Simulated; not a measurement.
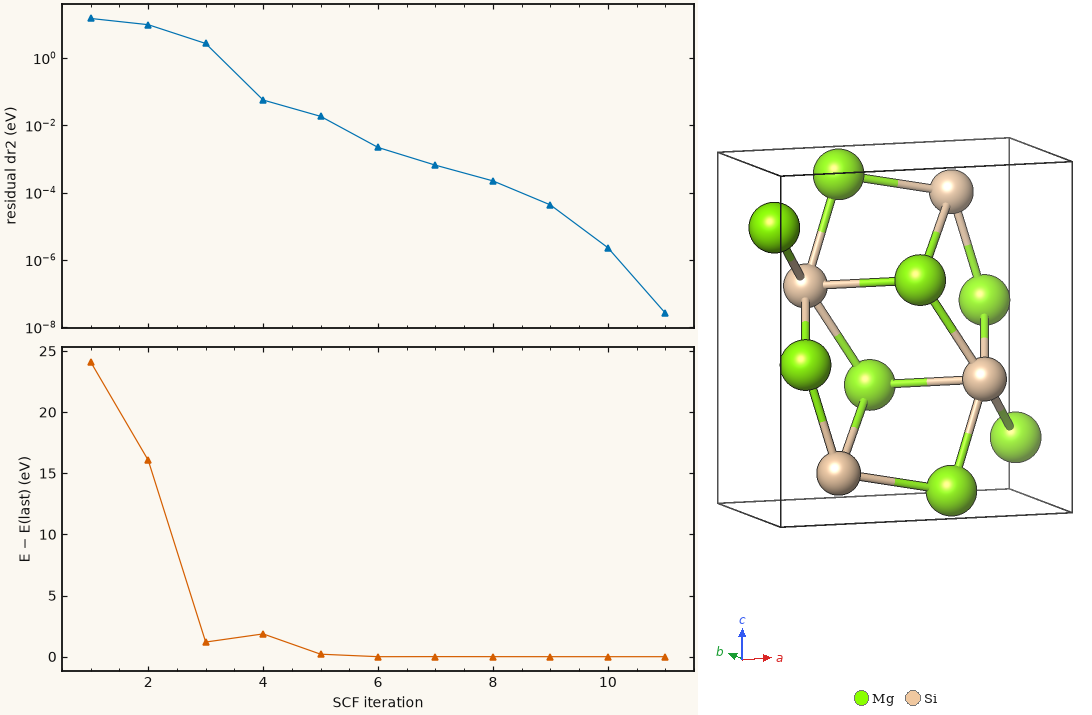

Beside the plot: the structure in its conventional cell.

The plot shows the SCF iterations of a calculation: density residual dr2, Harris–Foulkes energy less its last value.

Mg2Si (12 atoms in the cell), run with an electronic-structure code.

```
crystal:
  lattice:
    - [7.0438288577, 0.0, 0.0]
    - [0.0, 4.1947561682, 0.0]
    - [0.0, 0.0, 8.0468652642]
  atoms:
    - { symbol: Mg, position: [0.0325061949, 0.25, 0.8350142227] }
    - { symbol: Mg, position: [0.5325061949, 0.25, 0.6649857773] }
    - { symbol: Mg, position: [0.9674938051, 0.75, 0.1649857773] }
    - { symbol: Mg, position: [0.4674938051, 0.75, 0.3350142227] }
    - { symbol: Mg, position: [0.1395028322, 0.25, 0.4392063926] }
    - { symbol: Mg, position: [0.6395028322, 0.25, 0.0607936074] }
    - { symbol: Mg, position: [0.8604971678, 0.75, 0.5607936074] }
    - { symbol: Mg, position: [0.3604971678, 0.75, 0.9392063926] }
    - { symbol: Si, position: [0.2529997659, 0.25, 0.12613575] }
    - { symbol: Si, position: [0.7529997659, 0.25, 0.37386425] }
    - { symbol: Si, position: [0.7470002341, 0.75, 0.87386425] }
    - { symbol: Si, position: [0.2470002341, 0.75, 0.62613575] }
basis:
  ecutwfc: 420
kpoints:
  mp_grid: { grid: [6, 10, 6] }
hamiltonian:
  xc: pbe
  hubbard: { sites: [{ species: Si, l: p, u_eff: 40.0 }] }
scf:
  occupations: { method: gaussian, width: 0.1 }
  max_iter: 80
output:
  forces: true
  eigenvalues: true
  stress: true
```

Command:
```bash
dft run input.yaml --threads 1 --pin off --max-ram 2560MiB --backend cpu --events-out ev --progress --plain --runs-dir out
```

> Did the calculation converge?

The run converged; it took 11 iterations. The residual falls at every step. From the first spectrum the program read the system as a metal and chose the Kerker preconditioner.

> Is anything amiss with this input?

The input holds a fault (an enormous or negative U). The SCF closed all the same, which doesn't make the results meaningful for the real system.

Timing: the run behind this (12 atoms in its input) took 2.6 min (wall time) on one thread of Arm Neoverse V1, with a peak memory of 1.7 GiB. The host was shared, and the program was a development build.
